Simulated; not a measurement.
**Run report: Ge, geometry relaxation (part 1 of 2)**

Ge (slab, 8 atoms in the cell), computed with DFT, PBEsol, dispersion d3bjatm, plane waves, PAW, no spin polarisation.

The structure derives from a Materials Project entry. The input holds or restrains some coordinates. Figures and captions count atoms from 1; the log counts them from 0 in places.

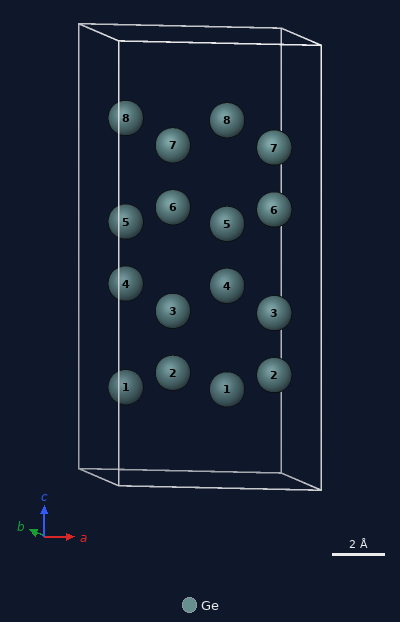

*The input geometry (spheres-only view of the 2 × 1 repeat of the cell, with the vacuum cut short, seen slightly off an axis; atoms are numbered from 1 in the order of the input). An atom can appear more than once, as a periodic image.*

Input
```yaml
crystal:
  lattice:
    - [3.9969678639, 0.0, 0.0]
    - [-1.9984839319, 3.4614757082, 0.0]
    - [0.0, 0.0, 27.7245268541]
  atoms:
    - { symbol: Ge, position: [0.3333333333, 0.6666666667, 0.3065877389] }
    - { symbol: Ge, position: [0.6666666667, 0.3333333333, 0.3365243779] }
    - { symbol: Ge, position: [0.6666666667, 0.3333333333, 0.4255503666] }
    - { symbol: Ge, position: [0.3333333333, 0.6666666667, 0.4554870057] }
    - { symbol: Ge, position: [0.3333333333, 0.6666666667, 0.5445129943] }
    - { symbol: Ge, position: [0.6666666667, 0.3333333333, 0.5744496334] }
    - { symbol: Ge, position: [0.6666666667, 0.3333333333, 0.6634756221] }
    - { symbol: Ge, position: [0.3333333333, 0.6666666667, 0.6934122611] }
basis:
  ecutwfc: 420
kpoints:
  mp_grid: { grid: [3, 3, 1] }
hamiltonian:
  xc: pbesol
  pseudopotentials: { kind: paw, source: dft }
  dispersion: d3bjatm
scf:
  occupations: { method: gaussian, width: 0.1 }
output:
  forces: true
  eigenvalues: true
relax:
  adjacent_minimum: "off"
  f_tol: 0.03
  max_steps: 70
  constraints: [{ sites: [0, 1, 2, 3] }]
efield:
  axis: 3
  dipole_correction: true
  ramp_width: 0.04
```

Launched with:
```bash
dft run input.yaml --threads 2 --pin off --max-ram 5120MiB --backend cpu --events-out ev --progress --plain --runs-dir out
```

The program's output
```
Warning: basis.ecutwfc = 420 eV is below the records' recommended 820 eV, and the density's cutoff is lower with it unless basis.ecutrho_ratio is high enough to keep the records' density cutoff: compare with a run at a higher cutoff
The last accepted step is kept in [file] (removed where the run ends without a failure and the disk answers)
Engine: dft, x86_64-unknown-linux-gnu
Pseudopotentials: kind: paw
Pseudopotential: Ge, paw, valence charge 14, recommended cutoff 820 eV (normal), Ge.paw
Functional definition: PBEsol
  exchange = pbesol_x
  correlation = pbesol_c
Crystal: 8 atoms, lattice volume = 383.580 Å³
Basis set: ecut = 420 eV, 7581 PW (Γ), exchange–correlation on 54×54×384 points (8 copies of the dense FFT grid, shifted against one another)
Bands: 68, of which v1, the nominal top of the filled ones, is band 56 counted from 1 (55 counted from 0)
Symmetry: 6 space group operations
k-points: 3 of 9 (time reversal used)
Non-local potential: Ge, projectors of the file, l = 0: 2, l = 1: 2, l = 2: 2, l = 3: 2
PAW form: soft (Blöchl's): semilocal exchange-correlation on the pseudo side does not see the compensation charge
PAW frozen core: Ge, regenerated for the run's functional, and the local potential with it (the file was generated under x = pbe(κ = 0.804, μ = 0.2195149727645171), c = pbe(β = 0.06672455060314922))
PAW one-centre angular grid: Ge, 590 points (default); XC on 64 Gauss nodes
Initial density: superposition of atomic densities (neutral atoms: chi_scale 0, normalization atom)
Initial wavefunctions: pseudopotential atomic-orbital guess
Functional: x = pbesol(κ = 0.804, μ = 0.12345679012345678), c = pbesol(β = 0.046)
SCF iter   1: F=—  HF=-34009.012302 eV  |F-HF|=—  |Δ(HF+E_count)|=         —  Δρ=5.93e-2  dr2=5.87e0  ethr=3.10e-3  p=0.000 e·Å  D=2.33e-13 V/Å  ΔV_dip=-0.00 eV  dr2_dipole=1.40e-8  V_vac-E_F(+/−)=5.94/5.94 eV  ⟨swp⟩=8.3  Hψ=965  notcnv=0  defer=1
efield: sawtooth ramp at fractional position 0.9800 (placed from the atoms, in the widest stretch of the axis that holds none; the zero of the levels goes with the place), width 0.0400; the density the first Hamiltonian is built on has a dipole p = 0.000 e·Å; the dipole correction subtracts the counter field D = 2.33e-13 V/Å, which shifts the + side's vacuum level by -0.00 eV against the − side's; the planar-averaged density in the ramp window peaks in size at 2.8e-5 e/Å³
preconditioner: auto → LDOS  [insulator: Δε(μ)=0.371 eV  Ē_g=21.957 eV  σ=0.100 eV  W_gap=0.73  n_scr=84 (ndim 8)  ℏωp=20.1 eV  f_vac=0.493  D(μ)=8.19/eV (n_scr^D=58)  ε∞_Penn≈1.8  β→1.0]
SCF iter   2: F=—  HF=-34006.089670 eV  |F-HF|=—  |Δ(HF+E_count)|=    2.92e0  Δρ=4.09e-2  dr2=5.41e0  ethr=3.10e-3  p=0.000 e·Å  D=7.44e-6 V/Å  ΔV_dip=-0.00 eV  dr2_dipole=1.92e-7  V_vac-E_F(+/−)=5.92/5.92 eV  ⟨swp⟩=4.0  Hψ=617  notcnv=0  defer=20
SCF iter   3: F=—  HF=-34000.703147 eV  |F-HF|=—  |Δ(HF+E_count)|=    5.39e0  Δρ=5.48e-3  dr2=3.48e-1  ethr=3.10e-3  p=0.000 e·Å  D=5.67e-6 V/Å  ΔV_dip=-0.00 eV  dr2_dipole=4.51e-7  V_vac-E_F(+/−)=5.37/5.37 eV  ⟨swp⟩=3.0  Hψ=381  notcnv=0  defer=20
SCF iter   4: F=—  HF=-34000.650700 eV  |F-HF|=—  |Δ(HF+E_count)|=   5.24e-2  Δρ=1.66e-3  dr2=6.89e-2  ethr=3.10e-4  p=0.000 e·Å  D=1.41e-6 V/Å  ΔV_dip=-0.00 eV  dr2_dipole=5.02e-7  V_vac-E_F(+/−)=4.98/4.98 eV  ⟨swp⟩=2.0  Hψ=301  notcnv=0  defer=20
SCF iter   5: F=—  HF=-34000.643829 eV  |F-HF|=—  |Δ(HF+E_count)|=   6.87e-3  Δρ=8.15e-4  dr2=2.45e-2  ethr=6.15e-5  p=-0.000 e·Å  D=-2.27e-7 V/Å  ΔV_dip=0.00 eV  dr2_dipole=1.77e-8  V_vac-E_F(+/−)=4.84/4.84 eV  ⟨swp⟩=2.0  Hψ=348  notcnv=0  defer=20
SCF iter   6: F=—  HF=-34000.641913 eV  |F-HF|=—  |Δ(HF+E_count)|=   1.92e-3  Δρ=4.19e-4  dr2=2.52e-3  ethr=2.18e-5  p=-0.000 e·Å  D=-2.78e-7 V/Å  ΔV_dip=0.00 eV  dr2_dipole=3.38e-9  V_vac-E_F(+/−)=4.74/4.74 eV  ⟨swp⟩=2.0  Hψ=209  notcnv=0  defer=20
SCF iter   7: F=—  HF=-34000.641957 eV  |F-HF|=—  |Δ(HF+E_count)|=   4.37e-5  Δρ=1.66e-4  dr2=6.54e-4  ethr=2.25e-6  p=0.000 e·Å  D=3.36e-7 V/Å  ΔV_dip=-0.00 eV  dr2_dipole=9.75e-9  V_vac-E_F(+/−)=4.72/4.72 eV  ⟨swp⟩=2.0  Hψ=215  notcnv=0  defer=20
SCF iter   8: F=—  HF=-34000.641926 eV  |F-HF|=—  |Δ(HF+E_count)|=   3.05e-5  Δρ=6.05e-5  dr2=4.95e-5  ethr=5.84e-7  p=0.000 e·Å  D=2.13e-7 V/Å  ΔV_dip=-0.00 eV  dr2_dipole=1.70e-9  V_vac-E_F(+/−)=4.72/4.72 eV  ⟨swp⟩=2.0  Hψ=250  notcnv=0  defer=20
SCF iter   9: F=-34000.641918 eV  HF=-34000.641928 eV  |F-HF|=9.85e-6  |Δ(HF+E_count)|=   1.69e-6  Δρ=2.76e-5  dr2=1.24e-5  ethr=2.01e-8  p=0.000 e·Å  D=7.20e-8 V/Å  ΔV_dip=-0.00 eV  dr2_dipole=6.26e-10  V_vac-E_F(+/−)=4.72/4.72 eV  ⟨swp⟩=14.7  Hψ=1339  notcnv=0
WARN: efield: at this solve's end the planar-averaged density reaches 1.98e-5 e/Å³ inside the ramp window [0.9439, 0.0561] (bound 1e-5 e/Å³), and 1.22e-5 e/Å³ on another of its planes; by the running means of the window's planes the mean density over a ramp is at most 1.94e-5 e/Å³, which is held to the bound (the quickstart, § The vacuum guard, A window that rings); the window's nearer edge stands 6.95 Å from this solve's nearest atom along the axis. Its work functions, free energy, forces, stress, dipole, levels and responses can be off, and this figure does not tell by how much. A short vacuum, a low `basis.ecutwfc` or `basis.ecutrho_ratio` and negative occupations (`scf.occupations.method`) can put density there. See the manual's quickstart, § The vacuum guard
SCF 1 converged in 9 iterations: F = -34000.641918 eV  dr2 = 1.24e-5
  greatest PAW one-centre occupation: 1.025 electrons in one spin orbital (limit 2), on the Ge atom at site 7 (counted from 0), in its partial waves of l = 2
relax step   1: F+E_penalty+E_count = -34000.64191832 eV  Δ(F+E_penalty+E_count) = +0.000e0 eV  max|allowed force component| = 4.770e-1 eV/Å  Δτ_max = 0.0000 Å  (9 SCF iters, dr2 threshold 2.25e-5 eV, accepted)
Initial density: handed on by an earlier stage of this run
Initial wavefunctions: those handed on with the density
iter 1 solved again at ethr=1.16e-4 eV; its pass at ethr=3.10e-3 eV (dr2=1.30e-1 eV) is discarded
SCF iter   1: F=—  HF=-34000.609711 eV  |F-HF|=—  |Δ(HF+E_count)|=         —  Δρ=1.39e-2  dr2=1.30e-1  ethr=1.16e-4  p=0.000 e·Å  D=6.94e-6 V/Å  ΔV_dip=-0.00 eV  dr2_dipole=2.60e-4  V_vac-E_F(+/−)=4.72/4.72 eV  ⟨swp⟩=2.0  Hψ=934  notcnv=0  defer=6
efield: sawtooth ramp at fractional position 0.9800 (handed on by an earlier solve), width 0.0400; the density the first Hamiltonian is built on has a dipole p = 0.000 e·Å; the dipole correction subtracts the counter field D = 6.94e-6 V/Å, which shifts the + side's vacuum level by -0.00 eV against the − side's; the planar-averaged density in the ramp window peaks in size at 3.8e-5 e/Å³
preconditioner: auto → LDOS  [insulator: Δε(μ)=0.129 eV  Ē_g=24.043 eV  σ=0.100 eV  W_gap=0.60  n_scr=84 (ndim 8)  ℏωp=20.1 eV  f_vac=0.509  D(μ)=9.50/eV (n_scr^D=72)  ε∞_Penn≈1.7  β→1.0]
SCF iter   2: F=—  HF=-34000.673536 eV  |F-HF|=—  |Δ(HF+E_count)|=   6.38e-2  Δρ=1.69e-3  dr2=2.56e-2  ethr=1.16e-4  p=-0.002 e·Å  D=-9.79e-4 V/Å  ΔV_dip=0.03 eV  dr2_dipole=7.63e-4  V_vac-E_F(+/−)=4.74/4.71 eV  ⟨swp⟩=2.0  Hψ=367  notcnv=0  defer=6
SCF iter   3: F=—  HF=-34000.669640 eV  |F-HF|=—  |Δ(HF+E_count)|=   3.90e-3  Δρ=7.00e-4  dr2=6.64e-3  ethr=2.29e-5  p=-0.002 e·Å  D=-1.03e-3 V/Å  ΔV_dip=0.03 eV  dr2_dipole=1.82e-3  V_vac-E_F(+/−)=4.74/4.71 eV  ⟨swp⟩=2.3  Hψ=336  notcnv=0  defer=6
SCF iter   4: F=—  HF=-34000.669426 eV  |F-HF|=—  |Δ(HF+E_count)|=   2.14e-4  Δρ=4.08e-4  dr2=3.82e-3  ethr=5.93e-6  p=-0.002 e·Å  D=-1.07e-3 V/Å  ΔV_dip=0.03 eV  dr2_dipole=9.75e-5  V_vac-E_F(+/−)=4.74/4.71 eV  ⟨swp⟩=2.3  Hψ=363  notcnv=0  defer=6
SCF iter   5: F=—  HF=-34000.668999 eV  |F-HF|=—  |Δ(HF+E_count)|=   4.27e-4  Δρ=1.89e-4  dr2=1.22e-3  ethr=3.41e-6  p=-0.002 e·Å  D=-9.82e-4 V/Å  ΔV_dip=0.03 eV  dr2_dipole=5.95e-4  V_vac-E_F(+/−)=4.73/4.70 eV  ⟨swp⟩=2.0  Hψ=202  notcnv=0  defer=6
SCF iter   6: F=—  HF=-34000.668923 eV  |F-HF|=—  |Δ(HF+E_count)|=   7.55e-5  Δρ=8.80e-5  dr2=3.10e-4  ethr=1.09e-6  p=-0.002 e·Å  D=-8.34e-4 V/Å  ΔV_dip=0.02 eV  dr2_dipole=2.02e-4  V_vac-E_F(+/−)=4.72/4.70 eV  ⟨swp⟩=2.0  Hψ=200  notcnv=0  defer=6
SCF iter   7: F=—  HF=-34000.668924 eV  |F-HF|=—  |Δ(HF+E_count)|=   6.03e-7  Δρ=2.82e-5  dr2=6.67e-5  ethr=2.76e-7  p=-0.001 e·Å  D=-5.92e-4 V/Å  ΔV_dip=0.02 eV  dr2_dipole=4.26e-5  V_vac-E_F(+/−)=4.72/4.70 eV  ⟨swp⟩=1.7  Hψ=198  notcnv=0  defer=6
SCF iter   8: F=-34000.668912 eV  HF=-34000.668922 eV  |F-HF|=9.90e-6  |Δ(HF+E_count)|=   2.00e-6  Δρ=1.26e-5  dr2=6.87e-6  ethr=1.27e-8  p=-0.001 e·Å  D=-5.10e-4 V/Å  ΔV_dip=0.01 eV  dr2_dipole=3.29e-6  V_vac-E_F(+/−)=4.72/4.70 eV  ⟨swp⟩=12.0  Hψ=1120  notcnv=0
WARN: efield: at this solve's end the planar-averaged density reaches 1.89e-5 e/Å³ inside the ramp window [0.9439, 0.0561] (bound 1e-5 e/Å³), and 1.40e-5 e/Å³ on another of its planes; the window's nearer edge stands 6.95 Å from this solve's nearest atom along the axis. Its work functions, free energy, forces, stress, dipole, levels and responses can be off, and this figure does not tell by how much. A short vacuum, a low `basis.ecutwfc` or `basis.ecutrho_ratio` and negative occupations (`scf.occupations.method`) can put density there. See the manual's quickstart, § The vacuum guard
SCF 2 converged in 8 iterations: F = -34000.668912 eV  dr2 = 6.87e-6
relax step   2: F+E_penalty+E_count = -34000.66891183 eV  Δ(F+E_penalty+E_count) = -2.699e-2 eV  max|allowed force component| = 5.978e-2 eV/Å  Δτ_max = 0.1254 Å  (8 SCF iters, dr2 threshold 1.42e-5 eV, accepted)
SCF iter   1: F=—  HF=-34000.668588 eV  |F-HF|=—  |Δ(HF+E_count)|=         —  Δρ=1.08e-3  dr2=8.79e-4  ethr=6.63e-6  p=-0.001 e·Å  D=-5.10e-4 V/Å  ΔV_dip=0.01 eV  dr2_dipole=6.54e-5  V_vac-E_F(+/−)=4.72/4.70 eV  ⟨swp⟩=3.0  Hψ=481  notcnv=0  defer=20
efield: sawtooth ramp at fractional position 0.9800 (handed on by an earlier solve), width 0.0400; the density the first Hamiltonian is built on has a dipole p = -0.001 e·Å; the dipole correction subtracts the counter field D = -5.10e-4 V/Å, which shifts the + side's vacuum level by +0.01 eV against the − side's; the planar-averaged density in the ramp window peaks in size at 2.1e-5 e/Å³
preconditioner: auto → LDOS  [insulator: Δε(μ)=0.121 eV  Ē_g=24.044 eV  σ=0.100 eV  W_gap=0.58  n_scr=84 (ndim 8)  ℏωp=20.1 eV  f_vac=0.508  D(μ)=9.61/eV (n_scr^D=72)  ε∞_Penn≈1.7  β→1.0]
SCF iter   2: F=—  HF=-34000.669091 eV  |F-HF|=—  |Δ(HF+E_count)|=   5.04e-4  Δρ=1.36e-4  dr2=9.05e-5  ethr=7.85e-7  p=-0.001 e·Å  D=-4.26e-4 V/Å  ΔV_dip=0.01 eV  dr2_dipole=1.46e-6  V_vac-E_F(+/−)=4.72/4.70 eV  ⟨swp⟩=2.0  Hψ=398  notcnv=0  defer=20
SCF iter   3: F=—  HF=-34000.669285 eV  |F-HF|=—  |Δ(HF+E_count)|=   1.94e-4  Δρ=4.10e-5  dr2=1.04e-5  ethr=8.08e-8  p=-0.001 e·Å  D=-3.93e-4 V/Å  ΔV_dip=0.01 eV  dr2_dipole=5.61e-9  V_vac-E_F(+/−)=4.71/4.70 eV  ⟨swp⟩=2.0  Hψ=352  notcnv=0  defer=20
SCF iter   4: F=—  HF=-34000.669285 eV  |F-HF|=—  |Δ(HF+E_count)|=   3.94e-7  Δρ=1.53e-5  dr2=5.82e-6  ethr=9.32e-9  p=-0.001 e·Å  D=-3.71e-4 V/Å  ΔV_dip=0.01 eV  dr2_dipole=1.19e-7  V_vac-E_F(+/−)=4.71/4.70 eV  ⟨swp⟩=2.0  Hψ=345  notcnv=0  defer=20
SCF iter   5: F=—  HF=-34000.669284 eV  |F-HF|=—  |Δ(HF+E_count)|=   3.71e-7  Δρ=1.35e-5  dr2=3.04e-6  ethr=5.20e-9  p=-0.001 e·Å  D=-3.57e-4 V/Å  ΔV_dip=0.01 eV  dr2_dipole=9.62e-7  V_vac-E_F(+/−)=4.71/4.70 eV  ⟨swp⟩=2.7  Hψ=347  notcnv=0  defer=20
SCF iter   6: F=—  HF=-34000.669284 eV  |F-HF|=—  |Δ(HF+E_count)|=   8.24e-8  Δρ=6.09e-6  dr2=1.25e-6  ethr=2.71e-9  p=-0.001 e·Å  D=-3.48e-4 V/Å  ΔV_dip=0.01 eV  dr2_dipole=5.19e-7  V_vac-E_F(+/−)=4.71/4.70 eV  ⟨swp⟩=1.7  Hψ=239  notcnv=0  defer=20
SCF iter   7: F=—  HF=-34000.669284 eV  |F-HF|=—  |Δ(HF+E_count)|=   5.44e-8  Δρ=2.41e-6  dr2=1.33e-7  ethr=1.12e-9  p=-0.001 e·Å  D=-3.51e-4 V/Å  ΔV_dip=0.01 eV  dr2_dipole=8.92e-8  V_vac-E_F(+/−)=4.71/4.70 eV  ⟨swp⟩=2.0  Hψ=203  notcnv=0  defer=20
SCF iter   8: F=-34000.669284 eV  HF=-34000.669284 eV  |F-HF|=4.36e-9  |Δ(HF+E_count)|=   1.31e-8  Δρ=5.31e-7  dr2=3.72e-9  ethr=8.93e-11  p=-0.001 e·Å  D=-3.56e-4 V/Å  ΔV_dip=0.01 eV  dr2_dipole=1.80e-9  V_vac-E_F(+/−)=4.71/4.70 eV  ⟨swp⟩=12.3  Hψ=998  notcnv=0
WARN: efield: at this solve's end the planar-averaged density reaches 1.92e-5 e/Å³ inside the ramp window [0.9439, 0.0561] (bound 1e-5 e/Å³), and 1.37e-5 e/Å³ on another of its planes; by the running means of the window's planes the mean density over a ramp is at most 1.92e-5 e/Å³, which is held to the bound (the quickstart, § The vacuum guard, A window that rings); the window's nearer edge stands 6.95 Å from this solve's nearest atom along the axis. Its work functions, free energy, forces, stress, dipole, levels and responses can be off, and this figure does not tell by how much. A short vacuum, a low `basis.ecutwfc` or `basis.ecutrho_ratio` and negative occupations (`scf.occupations.method`) can put density there. See the manual's quickstart, § The vacuum guard
SCF 3 converged in 8 iterations: F = -34000.669284 eV  dr2 = 3.72e-9
relax step   3: F+E_penalty+E_count = -34000.66928419 eV  Δ(F+E_penalty+E_count) = -3.724e-4 eV  max|allowed force component| = 6.362e-3 eV/Å  Δτ_max = 0.0117 Å  (8 SCF iters, accepted)
```

Cost: a run of the calculation behind this (8 atoms in its input) took 15 s (wall time) on 2 threads of Intel Xeon Platinum 8259CL (Skylake/Cascade Lake), with a peak memory of 0.66 GiB. The host was shared, and the program was a development build.
